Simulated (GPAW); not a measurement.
# CoO (R3m) in GPAW: a series of runs

The runs below take CoO through relaxation of cell and atoms, single point, with BP86+D3(BJ), PBE.

All numbers are computed with GPAW 26.7.0; they aren't measurements. Logs are shortened: lines on timing, memory, paths and dates and some standing lists are left out, and cuts for length are marked. The log counts tension as positive stress, the text compression.

## Step 1: The structure

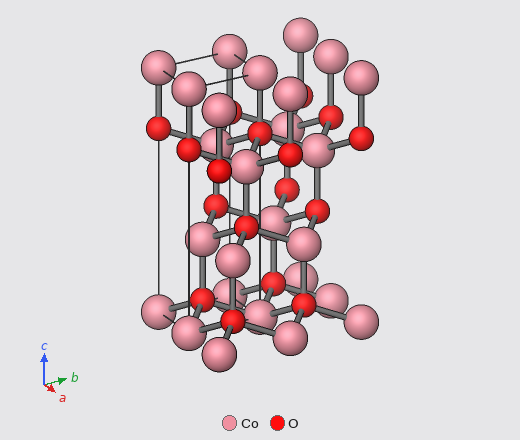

The structure, seen slightly off an axis (cobalt pink, oxygen red).

Measurements of this composition are mostly on another form, of space group No. 225.

## Step 2: Relaxation of cell and atoms, BP86+D3(BJ), collinear spin, ferromagnetic start

run.py reads:

```python
from ase import Atoms
from ase.calculators.mixing import SumCalculator
from ase.filters import FrechetCellFilter
from ase.io import write
from ase.optimize import FIRE
from dftd3.ase import DFTD3
from gpaw import GPAW, PW, setup_paths

setup_paths.insert(0, '.')

atoms = Atoms(['Co', 'O'],
              cell=[[1.6022198417, 0.9250420569, 2.5664708903],
                    [-1.6022198417, 0.9250420569, 2.5664708903],
                    [0.0, -1.8500841138, 2.5664708903]],
              scaled_positions=[[0.99897832, 0.99897832, 0.99897832],
                                [0.75102103, 0.75102103, 0.75102103]],
              pbc=True)
atoms.set_initial_magnetic_moments([2.0, 0.0])

calc = GPAW(mode=PW(800),
            xc='GGA_X_B88+GGA_C_P86',
            kpts={'size': (6, 6, 6), 'gamma': True},
            occupations={'name': 'fermi-dirac', 'width': 0.05},
            nbands=17,
            convergence={'density': 1e-05, 'energy': 1e-05},
            maxiter=150,
            txt='gpaw.txt')
atoms.calc = SumCalculator([calc, DFTD3(method='bp', damping='d3bj')])
opt = FIRE(FrechetCellFilter(atoms), trajectory='relax.traj', logfile='-')
done = opt.run(fmax=0.02, steps=60)
calc.write('gs.gpw')
write('result.traj', atoms)
print('Converged:', done)
print('Cell:', atoms.cell.cellpar().round(4))
print('Volume:', round(atoms.get_volume(), 4))
print(atoms.get_scaled_positions().round(5))
```

Potentials or basis: PAW data sets generated in the run's folder for this functional, pw.

The run is started by

```bash
$ gpaw-setup -f GGA_X_B88+GGA_C_P86 Co O
$ OMP_NUM_THREADS=1 python run.py
```

gpaw.txt:

```text
__  _  _
 | _ |_)|_||  |
 |__||  | ||/\| - 26.7.0

Input parameters:
  mode=PW(ecut=800.0),
  convergence={'density': 1e-05, 'energy': 1e-05},
  kpts=MonkhorstPack(size=(6, 6, 6), gamma=True),
  maxiter=150,
  nbands=17,
  occupations=Occupations(name='fermi-dirac', width=0.05),
  xc=XC(name='GGA_X_B88+GGA_C_P86')

Diagonalizing LCAO Hamiltonian
Converting LCAO to pw mode

       Co

       O

Atoms  # Å, Bohr magnetons
|   | symbol |         x |        y |        z |    initial magnetic moments |
|---|--------|-----------|----------|----------|-----------------------------|
| 0 |     Co | -0.000000 | 0.000000 | 7.691546 | ( 0.0000,  0.0000,  2.0000) |
| 1 |      O | -0.000000 | 0.000000 | 5.782421 | ( 0.0000,  0.0000,  0.0000) |

Unit cell  # Å
| periodic |         x |         y |        z |  lengths |    angles |
|----------|-----------|-----------|----------|----------|-----------|
|      yes |  1.602220 |  0.925042 | 2.566471 | 3.163793 | 60.851823 |
|      yes | -1.602220 |  0.925042 | 2.566471 | 3.163793 | 60.851823 |
|      yes |  0.000000 | -1.850084 | 2.566471 | 3.163793 | 60.851823 |

Number of symmetries: 6
Symmetry operations  # r_c * U_cc + t_c -> r_c
|   | kind |            matrix            |
|---|------|------------------------------|
| 0 |  E   |  1, 0, 0,  0, 1, 0,  0, 0, 1 |
| 1 |  σ   |  1, 0, 0,  0, 0, 1,  0, 1, 0 |
| 2 |  σ   |  0, 1, 0,  1, 0, 0,  0, 0, 1 |
| 3 |  C3  |  0, 1, 0,  0, 0, 1,  1, 0, 0 |
| 4 |  C3  |  0, 0, 1,  1, 0, 0,  0, 1, 0 |
| 5 |  σ   |  0, 0, 1,  0, 1, 0,  1, 0, 0 |
[... 196 lines left out ...]
No gap
No difference between direct/indirect transitions

Stress tensor  # eV/Ang^3
|         x |         y |         z |
|-----------|-----------|-----------|
|  0.010778 |  0.000000 | -0.000000 |
|  0.000000 |  0.010778 | -0.000000 |
| -0.000000 | -0.000000 | -0.025189 |

Forces  # eV/Ang
|        x |       y |        z |
|----------|---------|----------|
| -0.00000 | 0.00000 |  0.29514 |  # Co   0
| -0.00000 | 0.00000 | -0.29507 |  # O    1

Interpolating wave functions to new cell

       Co

       O

Atoms  # Å, Bohr magnetons
|   | symbol |         x |        y |        z |    initial magnetic moments |
|---|--------|-----------|----------|----------|-----------------------------|
| 0 |     Co | -0.000000 | 0.000000 | 7.687795 | ( 0.0000,  0.0000,  2.2576) |
| 1 |      O | -0.000000 | 0.000000 | 5.774445 | ( 0.0000,  0.0000,  0.2139) |

Unit cell  # Å
| periodic |         x |         y |        z |  lengths |    angles |
|----------|-----------|-----------|----------|----------|-----------|
|      yes |  1.597556 |  0.922349 | 2.564237 | 3.158833 | 60.761296 |
|      yes | -1.597556 |  0.922349 | 2.564237 | 3.158833 | 60.761296 |
|      yes | -0.000000 | -1.844698 | 2.564237 | 3.158833 | 60.761296 |
[... 185 lines left out ...]
| band index |      eig [eV] | occ [0-1] |      eig [eV] | occ [0-1] |
|------------|---------------|-----------|---------------|-----------|
|          0 |       -13.447 |     1.000 |       -12.983 |     1.000 |
|          1 |         0.449 |     1.000 |         1.557 |     1.000 |
|          2 |         0.479 |     1.000 |         1.605 |     1.000 |
|          3 |         0.480 |     1.000 |         1.606 |     1.000 |
|          4 |         4.584 |     1.000 |         6.097 |     1.000 |
|          5 |         4.584 |     1.000 |         6.098 |     1.000 |
|          6 |         6.811 |     0.066 |         7.334 |     0.000 |
|          7 |         7.046 |     0.001 |         9.327 |     0.000 |
|          8 |         7.047 |     0.001 |         9.330 |     0.000 |
|          9 |         7.163 |     0.000 |         9.393 |     0.000 |
|         10 |        20.659 |     0.000 |        21.121 |     0.000 |
|         11 |        20.659 |     0.000 |        21.121 |     0.000 |
|         12 |        21.179 |     0.000 |        21.642 |     0.000 |
|         13 |        26.831 |     0.000 |        27.375 |     0.000 |
|        ... |               |           |               |           |
|         16 |        27.318 |     0.000 |        27.826 |     0.000 |

No gap
No difference between direct/indirect transitions

Stress tensor  # eV/Ang^3
|         x |        y |         z |
|-----------|----------|-----------|
|  0.003035 | 0.000000 |  0.000000 |
| -0.000000 | 0.003035 |  0.000000 |
|  0.000000 | 0.000000 | -0.026696 |

Forces  # eV/Ang
|       x |        y |        z |
|---------|----------|----------|
| 0.00000 |  0.00000 |  0.23447 |  # Co   0
| 0.00000 | -0.00000 | -0.23441 |  # O    1

Interpolating wave functions to new cell

       Co

       O

Atoms  # Å, Bohr magnetons
|   | symbol |         x |        y |        z |    initial magnetic moments |
|---|--------|-----------|----------|----------|-----------------------------|
| 0 |     Co | -0.000000 | 0.000000 | 7.680068 | ( 0.0000,  0.0000,  2.2504) |
| 1 |      O | -0.000000 | 0.000000 | 5.759443 | ( 0.0000,  0.0000,  0.2137) |
[... 3840 lines left out ...]
Unit cell  # Å
| periodic |         x |         y |        z |  lengths |    angles |
|----------|-----------|-----------|----------|----------|-----------|
|      yes |  1.545852 |  0.892498 | 2.509502 | 3.079580 | 60.260621 |
|      yes | -1.545852 |  0.892498 | 2.509502 | 3.079580 | 60.260621 |
|      yes | -0.000000 | -1.784996 | 2.509502 | 3.079580 | 60.260621 |

Number of symmetries: 6
Symmetry operations  # r_c * U_cc + t_c -> r_c
|   | kind |            matrix            |
|---|------|------------------------------|
| 0 |  E   |  1, 0, 0,  0, 1, 0,  0, 0, 1 |
| 1 |  σ   |  1, 0, 0,  0, 0, 1,  0, 1, 0 |
| 2 |  σ   |  0, 1, 0,  1, 0, 0,  0, 0, 1 |
| 3 |  C3  |  0, 1, 0,  0, 0, 1,  1, 0, 0 |
| 4 |  C3
[... cut ...]
--------|
|          0 |       -13.030 |     1.000 |       -12.807 |     1.000 |
|          1 |         1.186 |     1.000 |         1.850 |     1.000 |
|          2 |         1.186 |     1.000 |         1.850 |     1.000 |
|          3 |         1.224 |     1.000 |         1.887 |     1.000 |
|          4 |         6.085 |     1.000 |         6.975 |     1.000 |
|          5 |         6.085 |     1.000 |         6.976 |     1.000 |
|          6 |         8.394 |     0.000 |         8.613 |     0.000 |
|          7 |         8.886 |     0.000 |        10.389 |     0.000 |
|          8 |         8.897 |     0.000 |        10.406 |     0.000 |
|          9 |         8.898 |     0.000 |        10.408 |     0.000 |
|         10 |        22.958 |     0.000 |        23.213 |     0.000 |
|         11 |        22.958 |     0.000 |        23.213 |     0.000 |
|         12 |        23.096 |     0.000 |        23.352 |     0.000 |
|         13 |        29.340 |     0.000 |        29.454 |     0.000 |
|        ... |               |           |               |           |
|         16 |        29.438 |     0.000 |        29.799 |     0.000 |

No gap
No difference between direct/indirect transitions
[... 1419 lines left out ...]
Stress tensor  # eV/Ang^3
|         x |         y |         z |
|-----------|-----------|-----------|
| -0.047883 |  0.000000 |  0.000000 |
|  0.000000 | -0.047883 |  0.000000 |
|  0.000000 |  0.000000 | -0.050353 |

Forces  # eV/Ang
|        x |        y |        z |
|----------|----------|----------|
|  0.00000 |  0.00000 |  0.00596 |  # Co   0
| -0.00000 | -0.00000 | -0.00592 |  # O    1

# Writing to gs.gpw (mode='')
```

Wall time 12 min (1 thread of Arm Neoverse V2, shared host); peak memory 0.34 GiB.

Results:

| Quantity | Value |
| --- | --- |
| Free energy | -15.5603 eV |
| Relaxed volume | 10.34 Å³/atom |
| Relaxed cell | a = 3.077 Å, b = 3.077 Å, c = 3.077 Å, α = 60.17°, β = 60.17°, γ = 60.17° |
| Space group after relaxing (to 0.05 Å) | F-43m (No. 216) |
| Energy gained by relaxing | 16.0 meV/atom |
| Ionic steps | 27 |
| Pressure after relaxing | -0.1 GPa |
| Largest force after relaxing | 0.006 eV/Å |
| Band gap on the k mesh | none (metal or under the smearing width) |
| Net moment | 1.65 μB per cell |
| Site moments | Co +1.47; O +0.10 μB |
| Dispersion energy per atom | -0.502 eV |

Forces on the atoms (eV/Å):
```
Co   0.000  0.000  0.006
O    0.000  0.000 -0.006
```

Stress tensor (GPa, compression positive):
```
-0.23  0.00  0.00
 0.00 -0.23  0.00
 0.00  0.00  0.16
```

The path:
```tsv
step	energy change (eV)	largest force (eV/Å)	pressure (GPa)	volume (Å³)
1	0.0000	0.2946	-6.27	22.82
2	-0.0078	0.2340	-5.45	22.67
3	-0.0182	0.1248	-3.86	22.39
4	-0.0242	0.0022	-1.74	22.02
5	-0.0219	0.0927	-0.40	21.61
6	-0.0220	0.0893	-0.39	21.61
7	-0.0220	0.0818	-0.39	21.61
8	-0.0221	0.0714	-0.40	21.60
9	-0.0222	0.0580	-0.41	21.59
10	-0.0222	0.0427	-0.46	21.58
11	-0.0222	0.0264	-0.57	21.56
12	-0.0221	0.0113	-0.84	21.54
13	-0.0224	0.0010	-1.43	21.52
14	-0.0232	0.0111	-1.95	21.47
15	-0.0245	0.0246	-2.12	21.40
16	-0.0260	0.0383	-2.00	21.30
17	-0.0274	0.0454	-1.64	21.17
18	-0.0286	0.0364	-1.51	20.99
19	-0.0314	0.0052	-0.79	20.77
20	-0.0317	0.0342	1.29	20.52
21	-0.0318	0.0318	1.22	20.53
22	-0.0319	0.0272	1.09	20.54
23	-0.0320	0.0211	0.90	20.56
24	-0.0320	0.0137	0.68	20.59
25	-0.0321	0.0058	0.42	20.62
26	-0.0321	0.0012	0.16	20.65
27	-0.0320	0.0058	-0.10	20.68
```

Final structure:
```cif
data_structure
_symmetry_space_group_name_H-M 'P 1'
_symmetry_Int_Tables_number 1
_cell_length_a 3.0770
_cell_length_b 3.0770
_cell_length_c 3.0770
_cell_angle_alpha 60.170
_cell_angle_beta 60.170
_cell_angle_gamma 60.170
_cell_volume 20.68
loop_
_atom_site_label
_atom_site_type_symbol
_atom_site_fract_x
_atom_site_fract_y
_atom_site_fract_z
_atom_site_occupancy
Co1 Co 0.00023 0.00023 0.00023 1
O1 O 0.74978 0.74978 0.74978 1
```

Levels at points of the mesh, in eV from the Fermi level:
Spin up:
| k point | band 6 | band 7 | band 8 | band 9 | band 10 | band 11 |
| --- | --- | --- | --- | --- | --- | --- |
| (0.00, 0.00, 0.00) | -1.84 | 0.44 | 0.93 | 0.93 | 0.93 | 14.97 |
| (0.50, 0.00, 0.00) | -1.73 | -1.72 | -0.05 | -0.02 | 6.25 | 7.58 |
| (0.50, 0.50, 0.00) | -1.43 | -1.26 | -1.24 | -1.13 | 5.80 | 10.81 |
| (0.50, 0.50, 0.50) | -1.72 | -1.72 | -0.03 | -0.03 | 6.24 | 7.63 |
Spin down:
```
           k point  band 5  band 6  band 7  band 8  band 9  band 10
(0.00, 0.00, 0.00)   -0.94   -0.94    0.67    2.45    2.46     2.46
(0.50, 0.00, 0.00)   -0.70   -0.68   -0.24    1.43    1.45     6.49
(0.50, 0.50, 0.00)   -1.44   -0.49   -0.32    0.55    0.55     6.45
(0.50, 0.50, 0.50)   -0.68   -0.68   -0.24    1.44    1.44     6.48
```

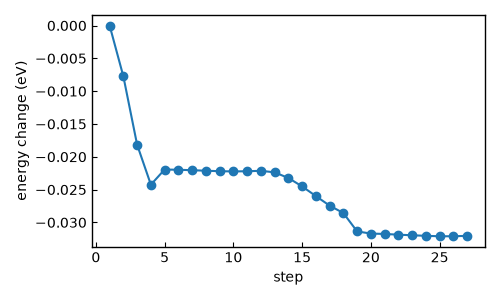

Energy along the run.

Caveat: the k mesh is coarse (spacing up to 0.40 Å⁻¹), so the values aren't converged; each step starts from the last one's moments, so a moment once lost doesn't come back; later steps reuse the first step's grids; a cell with one magnetic atom can't hold antiferromagnetic order, which such compounds often take; semilocal functionals often make such compounds metallic where correlation or magnetic order opens a gap, which also shifts bond lengths; pairwise dispersion overbinds metals, which lowers pressure and volume.

## Step 3: Single point, PBE, collinear spin, ferromagnetic start

run.py reads:

```python
from ase.dft.bandgap import bandgap
from ase.io import read, write
from ase.units import GPa
from gpaw import GPAW, PW

atoms = read('CoO.cif')
atoms.set_initial_magnetic_moments([2.0, 0.0])

calc = GPAW(mode=PW(800),
            xc='PBE',
            kpts={'size': (4, 4, 4), 'gamma': True},
            occupations={'name': 'fermi-dirac', 'width': 0.05},
            nbands=17,
            convergence={'density': 1e-05, 'energy': 1e-05},
            maxiter=100,
            txt='gpaw.txt')
atoms.calc = calc
energy = atoms.get_potential_energy()
forces = atoms.get_forces()
stress = atoms.get_stress()
calc.write('gs.gpw')
write('result.traj', atoms)
print(f'Energy: {energy:.6f} eV')
print('Forces (eV/A):')
print(forces.round(4))
print('Stress (GPa):', (stress / GPa).round(3))
print('Moments:', calc.get_magnetic_moments().round(3))
print('Fermi level:', round(calc.get_fermi_level(), 4), 'eV')
print(f'Gap: {bandgap(calc)[0]:.4f} eV, direct: {bandgap(calc, direct=True)[0]:.4f} eV')
```

CoO.cif reads:

```cif
data_CoO
_cell_length_a 3.16379267
_cell_length_b 3.16379267
_cell_length_c 3.16379267
_cell_angle_alpha 60.85182342
_cell_angle_beta 60.85182342
_cell_angle_gamma 60.85182342
_space_group_name_H-M_alt 'P1'
_space_group_name_Hall 'P 1'
_space_group_IT_number 1
loop_
_space_group_symop_operation_xyz
'x,y,z'
loop_
_atom_site_label
_atom_site_type_symbol
_atom_site_symmetry_multiplicity
_atom_site_Wyckoff_symbol
_atom_site_fract_x
_atom_site_fract_y
_atom_site_fract_z
_atom_site_occupancy
Co1 Co 1 a 0.9989783200 0.9989783200 0.9989783200 1
O1 O 1 a 0.7510210300 0.7510210300 0.7510210300 1
```

Potentials or basis: GPAW PAW data sets (gpaw-data 1.2.1), pw.

The run is started by

```bash
$ OMP_NUM_THREADS=1 python run.py
```

It took 17 s on 1 thread of Arm Neoverse V2, shared host; peak memory 0.15 GiB.

These settings aren't checked as converged: the numbers below hold their error.

What came out:

```
Free energy            : -14.7746 eV
Pressure               : 1.3 GPa
Largest force          : 0.268 eV/Å
Band gap on the k mesh : none (metal or under the smearing width)
Net moment             : 2.73 μB per cell
Site moments           : Co +2.30; O +0.22 μB
```

Caveat: the k mesh is coarse (spacing up to 0.60 Å⁻¹), so the values aren't converged; a cell with one magnetic atom can't hold antiferromagnetic order, which such compounds often take; semilocal functionals often make such compounds metallic where correlation or magnetic order opens a gap, which also shifts bond lengths.
